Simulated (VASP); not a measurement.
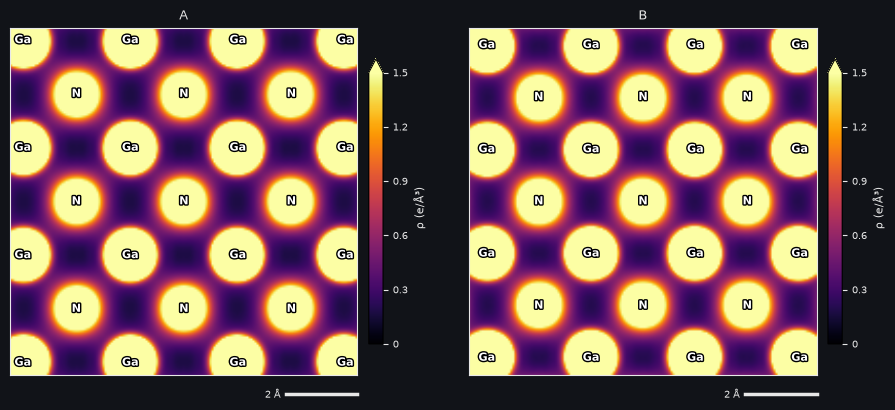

GaN. The valence electron density of two cells that differ in size and shape, on the (110) plane of each (indices in the axes of the calculation cell), at one length scale and on one colour scale; one has 9.0 and the other 9.4 Å³ an atom.

The calculation used Kohn-Sham DFT of a periodic cell, PBE, VASP PAW PBE potentials, recommended in VASP.

The larger cell:

```
Ga N
1.0
     0.00000    2.13524    2.07118
     2.13524    0.00000    2.07118
     2.13524    2.13524    0.00000
Ga N
1 1
Direct
  0.00000 0.00000 0.00000
  0.50000 0.50000 0.50000
```

The smaller cell: a = 2.952 Å, b = 2.952 Å, c = 2.929 Å, α = 60.25°, β = 60.25°, γ = 59.49°.

**Which panel shows the smaller cell, and what does the compression change?**

Panel B is the smaller cell, by 4 % in volume. From the larger cell to the smaller, one Ga–N contact goes from 2.14 to 2.07 Å, and the density at its midpoint from 0.5 to 0.56 e/Å³; the pressure goes from 8 to 20 GPa; the Kohn–Sham gap goes from 0.39 eV to 0.81 eV.

Timing: two timed runs behind this (PBE single point; inputs of 2 atoms) took 25 s of wall time each, on one MPI rank of Intel Xeon 6975P-C (Granite Rapids). Launch command: `mpirun -np 1 vasp_std > vasp.out`. The hosts were shared with other jobs, which can slow a run.
